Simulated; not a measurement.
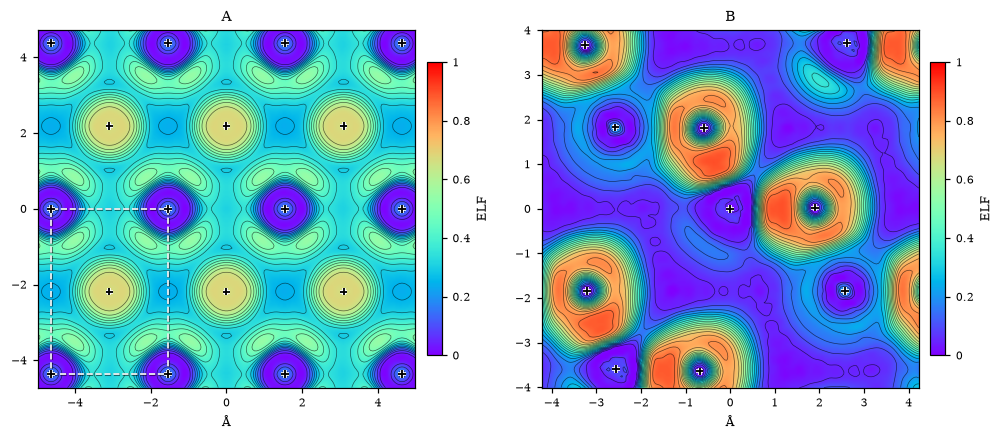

The ELF of 2 systems, each on a plane through atoms (crosses mark nuclei in the plane).

All numbers below come from DFT PBE, scalar-relativistic, plane waves, PAW.

System 1: Al8Ga8N15 (cell charge +1, with a compensating background) (cell with a defect), the (100) plane of the calculation cell. 

```yaml
crystal:
  lattice:
    - [6.33655, 0.00000, -4.46314]
    - [-6.33655, 0.00000, -4.46314]
    - [0.00000, 6.33655, 4.46314]
  atoms:
    - { symbol: Al, position: [0.26361, 0.51361, 0.26583] }
    - { symbol: Al, position: [0.99779, 0.24779, 0.73417] }
    - { symbol: Al, position: [0.49909, 0.24907, 0.24938] }
    - { symbol: Al, position: [0.99907, 0.74909, 0.24938] }
    - { symbol: Al, position: [0.74970, 0.49972, 0.75062] }
    - { symbol: Al, position: [0.24972, 0.99970, 0.75062] }
    - { symbol: Al, position: [0.74850, 0.99850, 0.24784] }
    - { symbol: Al, position: [0.50066, 0.75066, 0.75216] }
    - { symbol: Ga, position: [0.99733, 0.00341, 0.00000] }
    - { symbol: Ga, position: [0.75136, 0.74992, 0.50113] }
    - { symbol: Ga, position: [0.24940, 0.75029, 0.00000] }
    - { symbol: Ga, position: [0.75341, 0.24733, 0.00000] }
    - { symbol: Ga, position: [0.49992, 0.00136, 0.50113] }
    - { symbol: Ga, position: [0.99879, 0.50023, 0.49887] }
    - { symbol: Ga, position: [0.50029, 0.49940, 0.00000] }
    - { symbol: Ga, position: [0.25023, 0.24879, 0.49887] }
    - { symbol: N, position: [0.75350, 0.00350, 0.49854] }
    - { symbol: N, position: [0.25282, 0.00723, 0.00000] }
    - { symbol: N, position: [0.75723, 0.50282, 0.00000] }
    - { symbol: N, position: [0.50585, 0.25585, 0.50000] }
    - { symbol: N, position: [0.00585, 0.75585, 0.50000] }
    - { symbol: N, position: [0.50464, 0.75464, 0.00000] }
    - { symbol: N, position: [0.25496, 0.50496, 0.50146] }
    - { symbol: N, position: [0.24256, 0.74218, 0.24870] }
    - { symbol: N, position: [0.99385, 0.49348, 0.75130] }
    - { symbol: N, position: [0.49218, 0.49256, 0.24870] }
    - { symbol: N, position: [0.99368, 0.99477, 0.24928] }
    - { symbol: N, position: [0.74441, 0.74550, 0.75072] }
    - { symbol: N, position: [0.24348, 0.24385, 0.75130] }
    - { symbol: N, position: [0.74477, 0.24368, 0.24928] }
    - { symbol: N, position: [0.49550, 0.99441, 0.75072] }
```

System 2: AlPt, the (011) plane of the conventional cell. Space group Pm-3m; a structure from a database of computed crystals, not necessarily the ambient phase; computed without spin polarisation.

Question: Which map belongs to which system?

Answer: Panel A is system 2, AlPt: the plane holds Al and Pt. Al–Pt (2.68 Å): the ELF is about 0.45 at the midpoint. Panel B is system 1, Al8Ga8N15: the plane holds Al, Ga and N. Al–N (1.87 Å): the ELF peaks at about 0.90 between the atoms: a polar covalent bond.

Wall time of the runs: PBE cell relaxation (2 atoms), 10 s on one thread of Intel Xeon at 2.6 GHz (Ice Lake); PBE relaxation (31 atoms), 15 s on 4 threads of Intel Xeon Platinum 8581C (Emerald Rapids). Launch command of the longer: `dft run input.yaml --threads 4 --pin off --max-ram 6144MiB --backend cpu --events-out ev --progress --plain --runs-dir out`. Each time covers all that its run computed. The hosts were shared, and the program was a development build.
